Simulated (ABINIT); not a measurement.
## Run report: GaP, G0W0 calculation (part 4 of 4)

The same run, continued: GaP (F-43m, 2 atoms in the cell); Kohn-Sham DFT of a periodic cell, PBE, unnamed-code NC PBE, G0W0, no spin polarisation (ABINIT 10.8.3); cutoff 1088.46 eV, 6×6×6 k-mesh, fixed occupations. The structure derives from an entry of the Crystallography Open Database.

Geometry of the input (Å; fractional positions):
```
0.0000  2.7540  2.7540
2.7540  0.0000  2.7540
2.7540  2.7540  0.0000
Ga 0.0000  0.0000  0.0000
P  0.7500  0.7500  0.7500
```

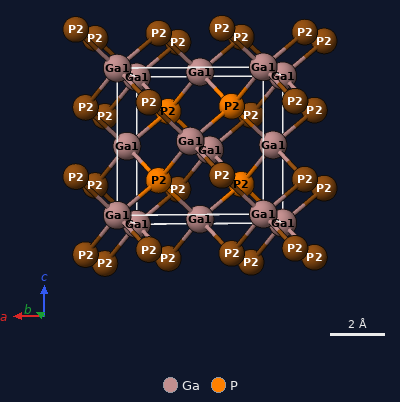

*The structure as given in the input (ball-and-stick view of the cell 4 times as large as that of the calculation, set on its symmetry axes, seen at an oblique angle; neighbours outside the cell are drawn fainter; atoms are numbered from 1 in the order of the input).*

**Output, continued**
```
--- !SelfEnergy_ee
iteration_state: {dtset: 4, }
kpoint     : [   0.333,    0.333,    0.000, ]
spin       : 1
KS_gap     :    3.932
QP_gap     :    4.710
Delta_QP_KS:    0.778
data: !SigmaeeData |
     Band     E0 <VxcDFT>   SigX SigC(E0)      Z dSigC/dE  Sig(E)    E-E0       E
        7   0.068 -12.426 -16.281   2.795   0.742  -0.347 -13.213  -0.786  -0.718
        8   2.910 -11.580 -14.398   1.680   0.770  -0.299 -12.455  -0.875   2.034
        9   2.910 -11.580 -14.398   1.680   0.770  -0.299 -12.455  -0.875   2.034
       10   6.842 -10.045  -6.357  -3.811   0.798  -0.253 -10.143  -0.098   6.744
       11   7.956 -10.039  -5.838  -4.232   0.794  -0.259 -10.063  -0.024   7.932
       12  13.095 -11.572  -6.005  -5.608   0.757  -0.322 -11.603  -0.031  13.064
       13  13.095 -11.572  -6.005  -5.608   0.757  -0.322 -11.603  -0.031  13.064
...

--- !SelfEnergy_ee
iteration_state: {dtset: 4, }
kpoint     : [   0.500,    0.333,    0.000, ]
spin       : 1
KS_gap     :    4.372
QP_gap     :    5.213
Delta_QP_KS:    0.842
data: !SigmaeeData |
     Band     E0 <VxcDFT>   SigX SigC(E0)      Z dSigC/dE  Sig(E)    E-E0       E
        7  -1.094 -12.076 -16.577   3.314   0.734  -0.362 -12.947  -0.871  -1.965
        8   1.869 -10.962 -14.154   2.003   0.765  -0.307 -11.872  -0.910   0.958
        9   2.760 -11.535 -14.452   1.750   0.768  -0.301 -12.431  -0.897   1.864
       10   7.132  -9.972  -6.100  -3.941   0.798  -0.253 -10.027  -0.055   7.077
       11   8.563 -10.466  -6.114  -4.371   0.789  -0.268 -10.481  -0.016   8.548
       12  12.884 -11.147  -5.675  -5.542   0.761  -0.313 -11.200  -0.054  12.830
...

--- !SelfEnergy_ee
iteration_state: {dtset: 4, }
kpoint     : [  -0.333,    0.333,    0.000, ]
spin       : 1
KS_gap     :    4.382
QP_gap     :    5.207
Delta_QP_KS:    0.825
data: !SigmaeeData |
     Band     E0 <VxcDFT>   SigX SigC(E0)      Z dSigC/dE  Sig(E)    E-E0       E
        7  -1.172 -11.940 -16.505   3.340   0.736  -0.359 -12.841  -0.901  -2.074
        8   1.163 -10.606 -14.137   2.304   0.761  -0.315 -11.539  -0.933   0.230
        9   3.175 -11.730 -14.431   1.584   0.771  -0.297 -12.591  -0.862   2.314
       10   7.558 -10.217  -6.187  -4.077   0.795  -0.257 -10.254  -0.037   7.521
       11  10.874 -11.300  -5.980  -5.317   0.766  -0.305 -11.298   0.002  10.875
       12  12.288 -11.032  -5.610  -5.422   0.765  -0.308 -11.032  -0.000  12.288
...

--- !SelfEnergy_ee
iteration_state: {dtset: 4, }
kpoint     : [   0.500,    0.500,    0.000, ]
spin       : 1
KS_gap     :    4.292
QP_gap     :    5.117
Delta_QP_KS:    0.825
data: !SigmaeeData |
     Band     E0 <VxcDFT>   SigX SigC(E0)      Z dSigC/dE  Sig(E)    E-E0       E
        7  -1.569 -11.892 -16.637   3.521   0.731  -0.369 -12.786  -0.895  -2.463
        8   2.466 -11.411 -14.489   1.871   0.767  -0.304 -12.336  -0.925   1.541
        9   2.466 -11.411 -14.489   1.871   0.767  -0.304 -12.336  -0.925   1.541
       10   6.758  -9.242  -5.547  -3.820   0.804  -0.244  -9.342  -0.100   6.659
       11   6.890 -10.454  -6.505  -3.948   0.795  -0.258 -10.454   0.000   6.890
       12  15.380 -11.813  -5.581  -6.502   0.726  -0.377 -12.009  -0.196  15.184
       13  15.380 -11.813  -5.581  -6.502   0.726  -0.377 -12.009  -0.196  15.184
...

--- !SelfEnergy_ee
iteration_state: {dtset: 4, }
kpoint     : [   0.500,    0.333,    0.167, ]
spin       : 1
KS_gap     :    5.534
QP_gap     :    6.380
Delta_QP_KS:    0.845
data: !SigmaeeData |
     Band     E0 <VxcDFT>   SigX SigC(E0)      Z dSigC/dE  Sig(E)    E-E0       E
        7  -0.431 -12.179 -16.336   3.020   0.740  -0.351 -13.020  -0.841  -1.272
        8   1.938 -11.011 -14.135   1.958   0.766  -0.306 -11.904  -0.893   1.045
        9   3.085 -11.565 -14.182   1.530   0.772  -0.296 -12.404  -0.839   2.245
       10   8.619 -11.191  -6.807  -4.376   0.784  -0.276 -11.185   0.006   8.625
       11   9.281 -10.639  -6.077  -4.630   0.784  -0.276 -10.692  -0.053   9.228
       12  10.260 -10.070  -5.534  -4.589   0.789  -0.268 -10.112  -0.042  10.218
...

--- !SelfEnergy_ee
iteration_state: {dtset: 4, }
kpoint     : [  -0.333,    0.333,    0.167, ]
spin       : 1
KS_gap     :    6.197
QP_gap     :    7.102
Delta_QP_KS:    0.904
data: !SigmaeeData |
     Band     E0 <VxcDFT>   SigX SigC(E0)      Z dSigC/dE  Sig(E)    E-E0       E
        7  -1.220 -11.838 -16.437   3.352   0.733  -0.364 -12.753  -0.914  -2.134
        8   1.497 -10.879 -14.215   2.150   0.762  -0.312 -11.783  -0.904   0.593
        9   2.676 -11.321 -14.142   1.689   0.770  -0.298 -12.193  -0.872   1.803
       10   8.873 -11.361  -6.787  -4.533   0.781  -0.280 -11.329   0.032   8.905
       11   9.585 -10.024  -5.589  -4.510   0.790  -0.266 -10.083  -0.060   9.525
       12  11.284 -11.009  -5.770  -5.255   0.769  -0.300 -11.021  -0.012  11.272
...

--- !SelfEnergy_ee
iteration_state: {dtset: 4, }
kpoint     : [  -0.333,    0.500,    0.167, ]
spin       : 1
KS_gap     :    6.609
QP_gap     :    7.519
Delta_QP_KS:    0.910
data: !SigmaeeData |
     Band     E0 <VxcDFT>   SigX SigC(E0)      Z dSigC/dE  Sig(E)    E-E0       E
        7  -1.428 -11.975 -16.658   3.436   0.731  -0.369 -12.886  -0.911  -2.339
        8   1.804 -11.025 -14.235   2.052   0.764  -0.309 -11.910  -0.885   0.919
        9   1.920 -10.833 -14.035   1.966   0.767  -0.304 -11.781  -0.948   0.972
       10   8.529  -9.867  -5.669  -4.246   0.794  -0.260  -9.904  -0.038   8.491
       11   8.642 -11.151  -6.665  -4.473   0.784  -0.276 -11.141   0.010   8.652
       12  12.493 -10.916  -5.429  -5.402   0.768  -0.303 -10.850   0.066  12.558
       13  12.494 -10.674  -5.429  -5.402   0.768  -0.303 -10.794  -0.120  12.374
...

 New Fermi energy :        1.999791E-01 Ha ,    5.441709E+00 eV

 === QP Band Gaps ===
  >>>> For spin  1
   Minimum direct gap =   2.0530 [eV], located at k-point      :   0.0000  0.0000  0.0000
   Fundamental gap    =   2.0530 [eV], Top of valence bands at :   0.0000  0.0000  0.0000
                                       Bottom of conduction at :   0.0000  0.0000  0.0000

== END DATASET(S) ==============================================================
================================================================================

 -outvars: echo values of variables after computation  --------
            acell      1.0000000000E+00  1.0000000000E+00  1.0000000000E+00 Bohr
           etotal1    -8.3428609706E+01
           etotal3     0.0000000000E+00
           etotal4     0.0000000000E+00
            fcart1    -0.0000000000E+00 -0.0000000000E+00 -0.0000000000E+00
                      -0.0000000000E+00 -0.0000000000E+00 -0.0000000000E+00
            fcart3     0.0000000000E+00  0.0000000000E+00  0.0000000000E+00
                       0.0000000000E+00  0.0000000000E+00  0.0000000000E+00
            fcart4     0.0000000000E+00  0.0000000000E+00  0.0000000000E+00
                       0.0000000000E+00  0.0000000000E+00  0.0000000000E+00
            rprim      0.0000000000E+00  5.2042907050E+00  5.2042907050E+00
                       5.2042907050E+00  0.0000000000E+00  5.2042907050E+00
                       5.2042907050E+00  5.2042907050E+00  0.0000000000E+00
           strten1    -8.6798577225E-08 -8.6798577225E-08 -8.6798577227E-08
                       0.0000000000E+00  0.0000000000E+00  0.0000000000E+00
           strten3     0.0000000000E+00  0.0000000000E+00  0.0000000000E+00
                       0.0000000000E+00  0.0000000000E+00  0.0000000000E+00
           strten4     0.0000000000E+00  0.0000000000E+00  0.0000000000E+00
                       0.0000000000E+00  0.0000000000E+00  0.0000000000E+00
           xangst      0.0000000000E+00  0.0000000000E+00  0.0000000000E+00
                       4.1309880572E+00  4.1309880572E+00  4.1309880572E+00
             xred      0.0000000000E+00  0.0000000000E+00  0.0000000000E+00
                       7.5000000000E-01  7.5000000000E-01  7.5000000000E-01
 Calculation completed.
```

**Key numbers**

```json
{"quantity": "outcome", "value": "converged"}
{"quantity": "space group (tolerance 0.01 Å)", "value": "F-43m (216)"}
{"quantity": "electrons treated", "value": "18"}
{"quantity": "quasiparticle gap", "value": "2.05 eV"}
{"quantity": "gap on the k-point mesh", "value": "1.56 eV"}
{"quantity": "wall time", "value": "66 min (CPU time 4.4 h)"}
{"quantity": "peak memory", "value": "3 GiB"}
```

**Notes**

Also noted for this run: Slow version without MPI-IO support. Processors send data to master.

Hardware used: 4 MPI ranks of Arm Neoverse V1. The host was shared with other jobs.
